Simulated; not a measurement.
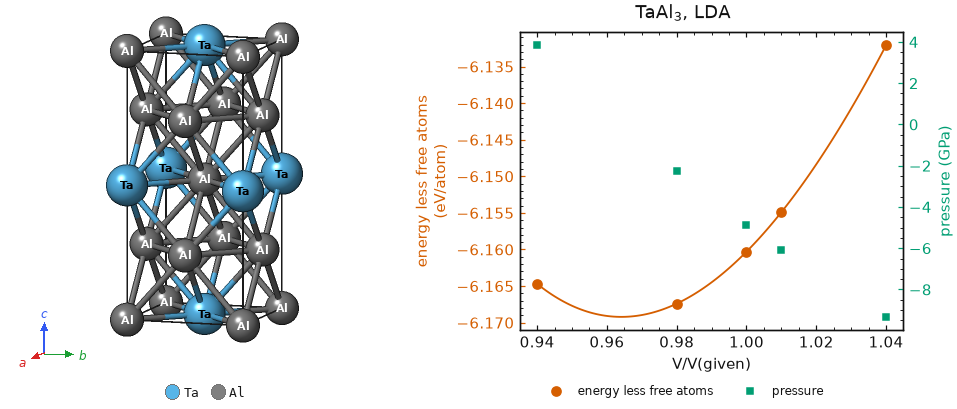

Figure. Energy less free atoms and pressure against V/V(given) for TaAl₃, space group I4/mmm (No. 139). The conventional cell is drawn beside the plot.

V(given) is 15.75 Å³/atom.

A third-order Birch–Murnaghan fit gives V0 = 15.19 Å³/atom, B0 = 145 GPa and B′ = 4.5. The energy less free atoms is −6.1647 eV/atom at V/V(given) 0.94 and −6.1321 eV/atom at 1.04; the lowest computed point is at V/V(given) 0.98 (−6.1674 eV/atom). The pressure falls from 3.8 GPa at V/V(given) 0.94 to −9.3 GPa at 1.04, and changes sign near 0.97.

Computed with an electronic-structure code: periodic Kohn-Sham DFT of a crystal at fixed atoms, scaled to the stated factor times the given cell; pressure positive in compression, energy less spherical unpolarised free atoms. Level: LDA.

```tsv
setting	value
method	all-electron LAPW
relativity	scalar
k mesh	15×15×15
occupations	Fermi–Dirac
smearing width	0.05 eV
basis error target	1 (meV/atom)
nucleus	Gaussian
```

Structure:
```
Ta Al
1.0
    -1.92060    1.92060    4.27010
     1.92060   -1.92060    4.27010
     1.92060    1.92060   -4.27010
Ta Al
1 3
Direct
  0.50000 0.50000 0.00000
  0.00000 0.00000 0.00000
  0.75000 0.25000 0.50000
  0.25000 0.75000 0.50000
```

Keep in mind: no spin-orbit coupling on heavy atoms; the atomic fractions, and in a volume scan the shape, are frozen while scaling, which makes layered, chain and framework solids too stiff.

Timing: 5 timed runs behind this (inputs of 4 atoms) took 2.7 to 3.1 min of wall time each (median 2.9 min), on one thread of Arm Neoverse V2. Launch command: `dft run input.yaml --threads 1 --pin off --max-ram 4096MiB --backend cpu --events-out ev --progress --plain --runs-dir out`. The hosts were shared with other jobs. The program was a development build.
